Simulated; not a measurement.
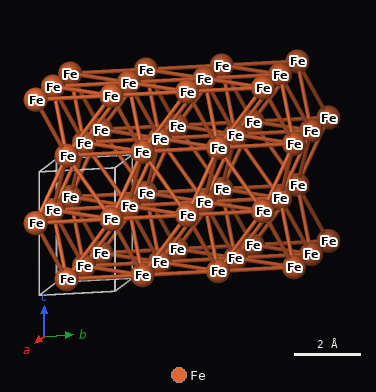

This is the input geometry for a relaxation of crystalline Fe (built on the database_194 type) (coarse preliminary run). The picture is a ball-and-stick view of the cell of the calculation, repeated 3 × 4 × 2 with one cell outlined, seen slightly off an axis.

Case: structure listed in a database for this formula (P6_3/mmc, No. 194).

All numbers below come from an electronic-structure code, DFT r2SCAN, scalar-relativistic, plane waves, PAW.

Input
```yaml
crystal:
  lattice:
    - [2.4341575853, 0.0, 0.0]
    - [-1.2170787927, 2.1080423057, 0.0]
    - [0.0, 0.0, 3.84193447]
  atoms:
    - { symbol: Fe, position: [0.33333333, 0.66666667, 0.25], spin: 2.82 }
    - { symbol: Fe, position: [0.66666667, 0.33333333, 0.75], spin: 2.82 }
basis:
  ecutwfc: 500
kpoints:
  mp_grid: { grid: [9, 9, 4] }
hamiltonian:
  xc: r2scan
scf:
  occupations: { method: gaussian, width: 0.1 }
  lower_state_search: "off"
output:
  forces: true
  stress: true
  eigenvalues: true
  populations: true
magnetization:
  spin_polarized: true
relax:
  adjacent_minimum: "off"
  f_tol: 0.04
  max_steps: 70
  cell: { stress_tol: 0.4 }
```

### Where does the relaxation end?

The energy falls by 0.787 eV per cell of the calculation in 5 accepted moves (6 points after the start). All forces vanish by symmetry, so only the cell relaxes. Pressure: 52.56 GPa at the start and 0.13 GPa at the end. The SCF was repeated once at an unchanged geometry on a basis and grid sized afresh for the cell, which shifted the energy by 8.6 meV per cell of the calculation at most. No atom moves by more than 0.005 Å relative to the cell. The drawn cell changes as follows: a = b 2.434 → 2.549 Å (+4.7 %), c 3.842 → 4.361 Å (+13.5 %); the volume changes by +24.5 %. Near-neighbour distances that change, for instance: Fe1–Fe2 2.380 → 2.631 Å, Fe1–Fe1 2.434 → 2.549 Å. The space group stays P6_3/mmc (No. 194).

History of the run:

| step | E − E(0), meV/atom | pressure, GPa | volume, Å³/atom | note |
| --- | --- | --- | --- | --- |
| 0 | 0.00 | 52.56 | 9.857 |  |
| 1 | -248.19 | 27.87 | 10.766 |  |
| 2 | -366.99 | 10.35 | 11.627 |  |
| 3 | -387.82 | 0.75 | 12.198 |  |
| 4 | -389.04 | 0.09 | 12.260 |  |
| 5 | -389.21 | 0.01 | 12.274 |  |
| 6 | -393.50 | 0.13 | 12.274 | same geometry, new basis |

The end point in the same view:

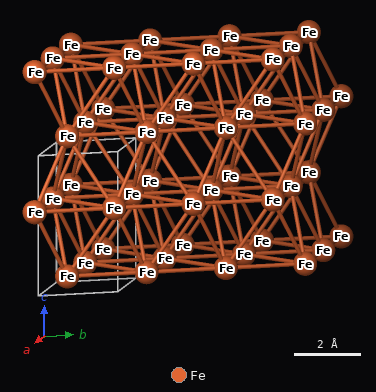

Limits of the set-up: the k-point mesh may be coarse for a cell with partly filled bands.

Timing: the r2SCAN cell relaxation behind this (2 atoms in its input) took 27 s (wall time) on one thread (processor not recorded). The program was a development build.
